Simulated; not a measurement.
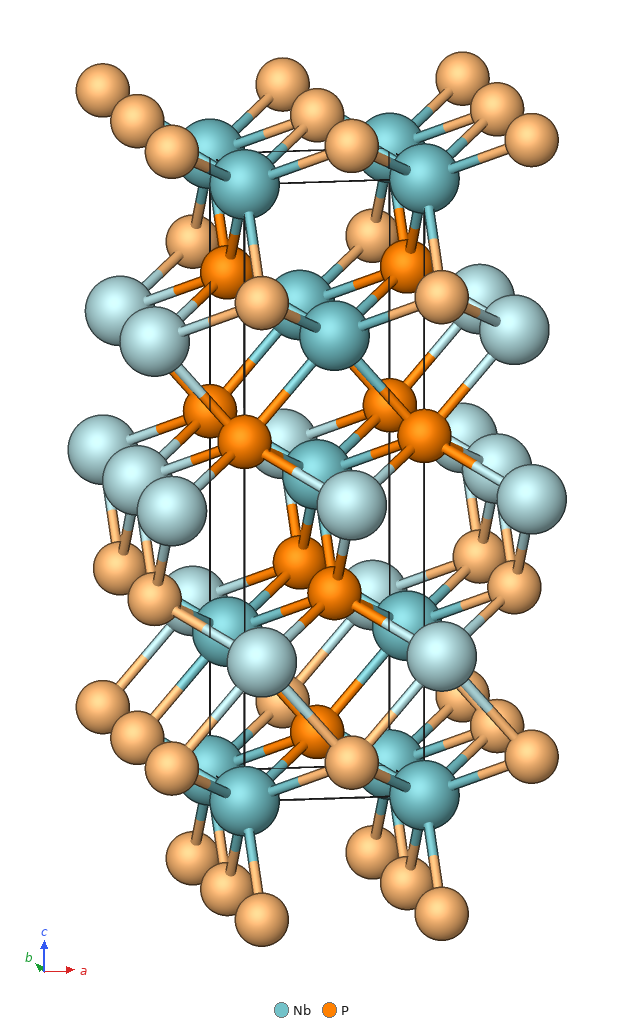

The image is a ball-and-stick drawing of a crystal, viewed slightly off an axis. Thin lines show the conventional unit cell, with boundary atoms drawn in all their periodic places. The first bonded neighbours in the surrounding cells are also shown, in fainter colours.

NbP, space group I4_1md (No. 109), a = 3.346 Å, b = 3.346 Å, c = 11.435 Å, α = 90.00°, β = 90.00°, γ = 90.00°. Provenance: a structure listed in the Materials Project. Earlier steps of the study, as a rule a relaxation of our own, may have changed the cell and positions, so they can lie some per cent off the listed ones. It was run through an electronic-structure code as a DFT input.

This one geometry was computed with an electronic-structure code (DFT, plane waves, PAW) at four levels of theory: PBEsol, LDA, r2SCAN and PBE with spin-orbit coupling.

Which level gives the highest pressure at this volume, and what does that say about its equilibrium volume?

Highest: PBE with spin-orbit coupling (0.0 GPa), which points to the largest equilibrium volume. Lowest, with the smallest volume: LDA (-8.4 GPa). Levels within 0.5 GPa of each other can't be told apart.

How does the band gap change with the level of theory?

All levels give a metal.

Collect the results in a table.

| level | cutoff (eV) | k-mesh of the run's cell | gap (eV) | pressure (GPa) |
| --- | --- | --- | --- | --- |
| PBEsol | 420 | 14×14×14 | metal | -5.4 |
| LDA | 420 | 14×14×14 | metal | -8.4 |
| r2SCAN | 500 | 14×14×14 | metal | -0.6 |
| PBE with spin-orbit coupling | 420 | 14×14×14 | metal | 0.0 |

Gaps are taken on the k-mesh or band path of each run.

Wall time of the runs with 4 atoms in the input: PBEsol single point, 12 s; LDA single point, 12 s; r2SCAN single point, 35 s; PBE single point with spin-orbit coupling, 82 s. They ran on 4 threads of Arm Neoverse V1. Launch command: `dft run input.yaml --threads 4 --pin off --max-ram 7168MiB --backend cpu --events-out ev --progress --plain --runs-dir out`. Each time covers all that its run computed. The hosts were shared with other jobs. The program was a development build.
